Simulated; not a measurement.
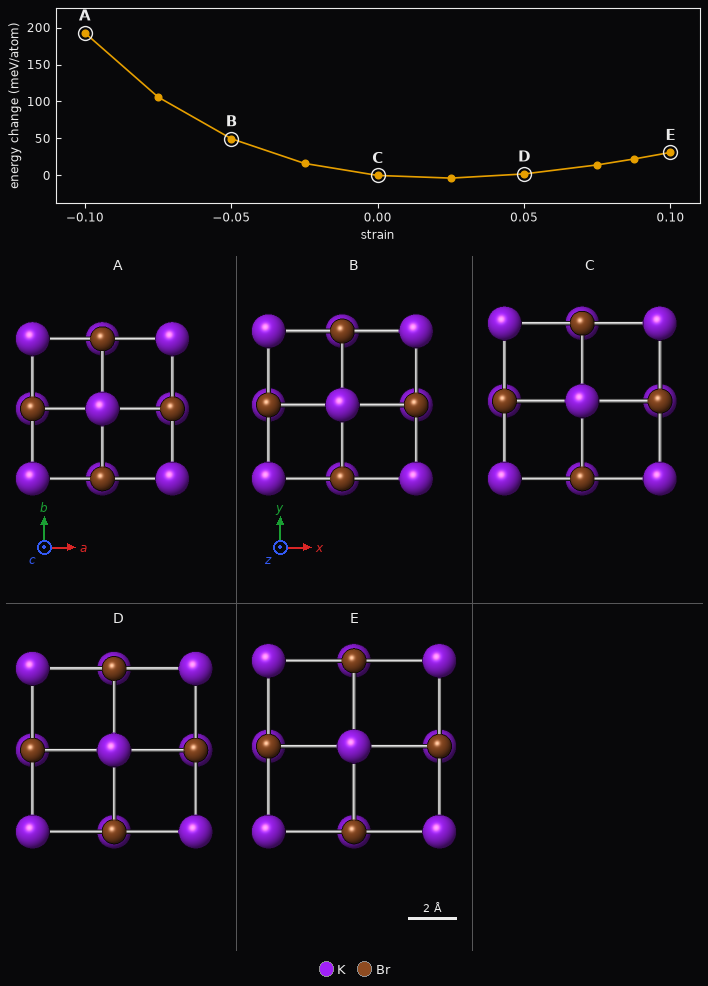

A scan of solid KBr (Fm-3m): the cell is strained equally along x and y, with the atoms kept at their fractional coordinates. x, y and z are the Cartesian axes of the input. The lettered frames are marked on the plot. Style: ball-and-stick. Shown: the conventional cell (4 times the calculation's cell), along the c axis. Lengths and directions refer to the drawn axes.

Method: DFT PBE, scalar-relativistic, plane waves, PAW. Set-up: plane-wave cutoff 420 eV; k-point mesh 6 × 6 × 6; occupations gaussian; smearing width 0.05 eV; no spin polarisation. Energies (free energies at the smearing named) are counted from the cell as listed in its source, which wasn't relaxed.

**Describe the profile.**

Of the computed points the lowest is at the strain 0.025, −3.6 meV/atom. The end points stand at 192.7 meV/atom (−0.10) and 31.1 meV/atom (0.10). The unrelaxed reference is under a pressure of 0.8 GPa, which tilts the curve. The distortion takes the space group from Fm-3m to I4/mmm. At the strain −0.10 the cell of the drawing goes a 6.585 → 5.926 Å, b 6.585 → 5.926 Å.

Time and hardware: 10 of the runs behind this (PBE single point; inputs of 2 atoms) needed 1.3 to 2.3 s of wall time each (median 2 s), on one thread of Arm Neoverse V2 (where recorded). Some hosts were shared with other jobs. The program was a development build.
